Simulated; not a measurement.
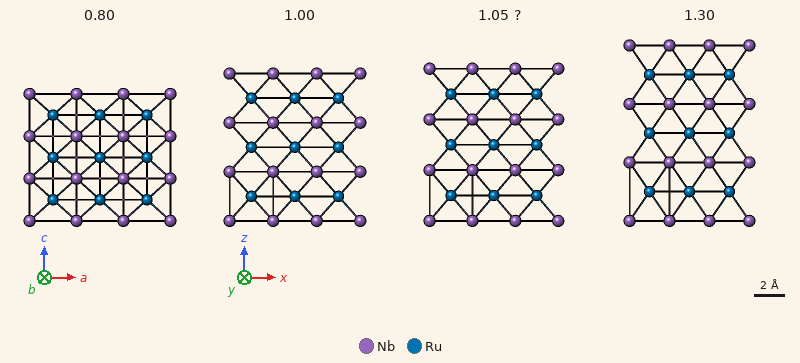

A scan of solid NbRu (P4/mmm): the ratio of the cell's length along z to its lengths across, counted as 1 for the reference, is changed at fixed volume (a c/a path), with the atoms kept at their fractional coordinates. x, y and z are the Cartesian axes of the input. Style: ball-and-stick. Shown: the cell of the calculation, repeated 3 × 2 × 3 with one cell outlined, along the b axis.

Computed with DFT r2SCAN, scalar-relativistic, plane waves, PAW. (plane-wave cutoff 500 eV; k-point mesh 18 × 18 × 16; occupations gaussian; smearing width 0.15 eV; no spin polarisation). Energies (free energies at the smearing named) are counted from the cell as listed in its source, which wasn't relaxed.

```csv
axial ratio over its reference value,ΔE (meV/atom)
0.80,27.8
0.85,17.9
0.92,15.7
0.96,1.8
1.00,0.0
1.05,?
1.10,51.9
1.20,125.1
1.30,193.3
```

### One row is withheld. What is its energy?

A straight line between the two neighbours gives 25.9 meV/atom. A cubic through the four nearest rows (0.96, 1.00, 1.10, 1.20) gives, with Lagrange weights, (−0.2790)(1.8) + (0.8437)(0.0) + (0.4821)(51.9) + (−0.0469)(125.1) = 18.7 meV/atom. The calculation gives 16.9 meV/atom, so the cubic is 1.8 meV/atom too high and the straight line 9.0 meV/atom too high, as the curve bends upwards here.

The whole profile:

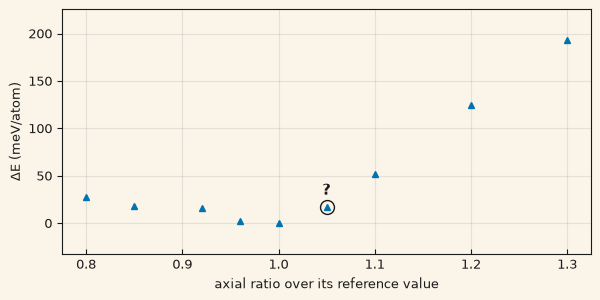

Timing: 9 of the runs behind this (r2SCAN single point; inputs of 2 atoms) needed 52 to 73 s of wall time each (median 59 s), on one thread of Arm Neoverse N1. Launch command: `dft run input.yaml --threads 1 --pin off --max-ram 2560MiB --backend cpu --events-out ev --progress --plain --runs-dir out`. The hosts were shared, and the program was a development build.
